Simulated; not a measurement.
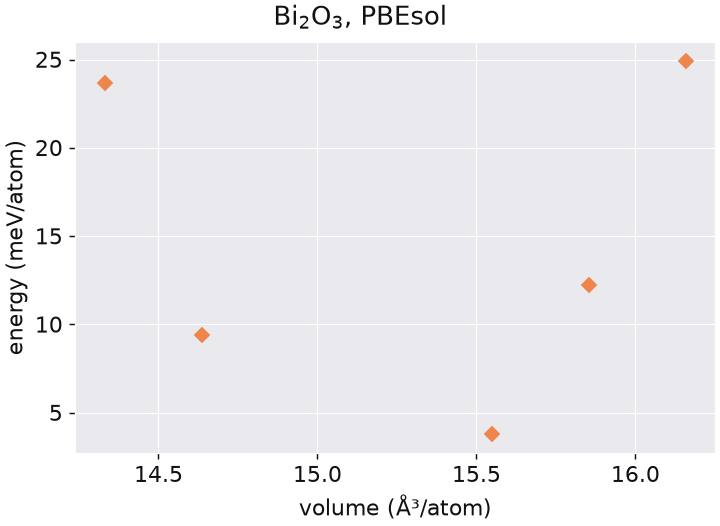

The plot gives the computed energy against volume for Bi₂O₃, space group P-3m1 (No. 164).

The given structure:
```yaml
crystal:
  lattice:
    - [3.85352, 0.00000, 0.00000]
    - [-1.92676, 3.33725, 0.00000]
    - [0.00000, 0.00000, 5.92726]
  atoms:
    - { symbol: Bi, position: [0.33333, 0.66667, 0.24352] }
    - { symbol: Bi, position: [0.66667, 0.33333, 0.75648] }
    - { symbol: O, position: [0.00000, 0.00000, 0.00000] }
    - { symbol: O, position: [0.33333, 0.66667, 0.63152] }
    - { symbol: O, position: [0.66667, 0.33333, 0.36848] }
```

Method: all-electron LAPW DFT, no spin polarisation; energies at scaled volumes of the given cell, shape and fractions fixed, counted from the fit's minimum, third-order Birch-Murnaghan fit. Level: PBEsol.

k mesh 8×8×5; occupations Fermi–Dirac; smearing width 0.05 eV; potentials all electron LAPW, scalar relativistic; program settings basis error eV/atom 0.002.

The points at volume 14.94 Å³/atom and 15.25 Å³/atom are left out of the plot. What values does the calculation give there?

```csv
volume (Å³/atom),energy (meV/atom)
14.94,1.78
15.25,0.11
```

Limits of the calculation: spin-orbit coupling left out, heavy elements; the atomic fractions, and in a volume scan the shape, are frozen while scaling, which makes layered, chain and framework solids too stiff.

Timing: the PBEsol equation of state behind this (5 atoms in its input) took 2 min of wall time on 4 threads of Arm Neoverse V1. The host was shared, and the program was a development build.
